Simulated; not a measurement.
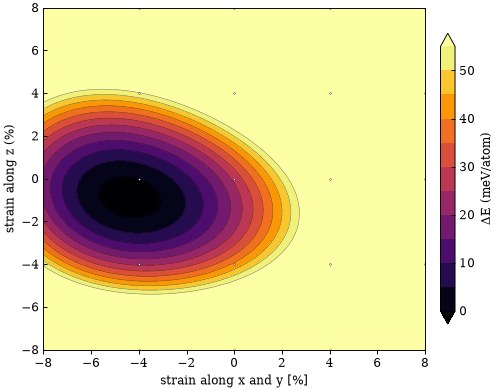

SrC₂ (R-3m, No. 166; 3 atoms in the cell). 
- The cell is strained homogeneously, by one strain along x and y and another along z, with fractional coordinates fixed (x along [1 0 0], z along [0 0 1] of the conventional cell).
- The first coordinate is: strain along x and y; the second: strain along z.
- The grid has 5 × 5 points.
- Points are written as (first, second).
- All energies are given in meV/atom relative to the lowest grid point.
- The reference cell is the one listed in the database, not relaxed at this level.
- Level of theory: DFT LDA, scalar-relativistic, plane waves, PAW. Settings: cutoff 420 eV, k-mesh 9×9×9, gaussian smearing 0.05 eV, no spin polarisation.

Drawn: filled contours, dots at the grid points, one colour for all values above the top of the scale. Between grid points the surface is interpolated.

Estimate the clamped-ion elastic constants that this map fixes.

Answer. With the cell volume of 50.6 Å³, the curvatures of the interpolated surface at its minimum give C₁₁ + C₂₂ + 2C₁₂ ≈ 280 GPa, C₃₃ ≈ 510 GPa and C₁₃ + C₂₃ ≈ 59 GPa (clamped ions, Cartesian axes of the cell). A stretch of 1 % along z with free sides (kept equal in x and y) would change the in-plane lengths by about −0.21 %.
